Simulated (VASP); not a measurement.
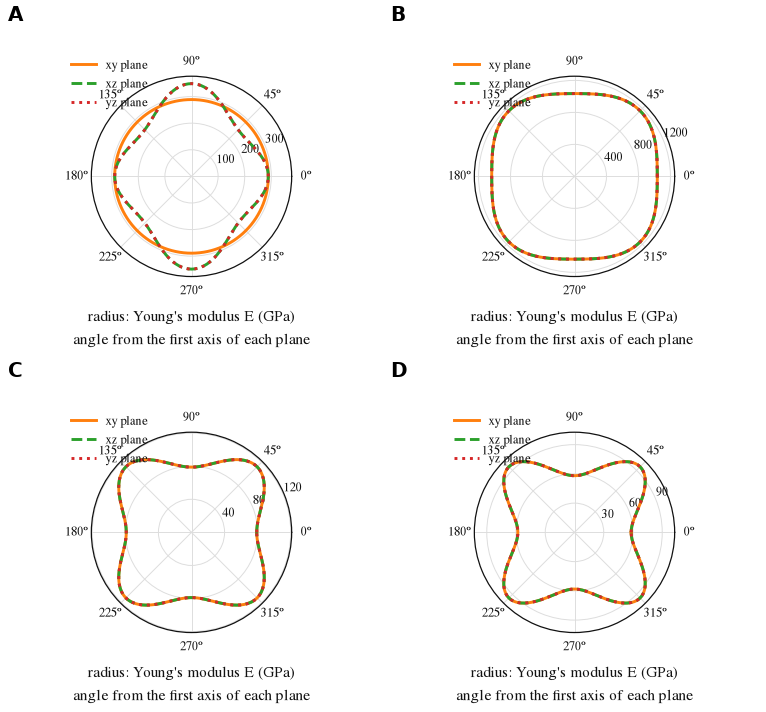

Each panel shows the Young's modulus as a function of direction in the xy, xz and yz planes for one of these solids: C, Fd-3m (No. 227), 5.6 Å³/atom; GaAs, F-43m (No. 216), 22.7 Å³/atom; GaN, P6_3mc (No. 186), 11.3 Å³/atom; ZnS, F-43m (No. 216), 19.3 Å³/atom.

Computed with VASP 6.6.1: plane-wave DFT, no spin polarisation; elastic constants in Voigt order on the axes of the given cell. Level: PBEsol.

Question: Match the panels to the solids.

Answer: A is GaN (E along x, y, z: 289, 289, 349 GPa); B is C (E along x, y, z: 1040, 1040, 1040 GPa); C is GaAs (E along x, y, z: 78.9, 78.9, 78.9 GPa); D is ZnS (E along x, y, z: 58.1, 58.1, 58.1 GPa).

Cost: 4 timed runs behind this (PBEsol elastic-constant; inputs of 2 to 4 atoms) took 6.9 to 42 min of wall time each, on one MPI rank of various AMD EPYC and Intel Xeon processors. The hosts were shared with other jobs, which can slow a run.
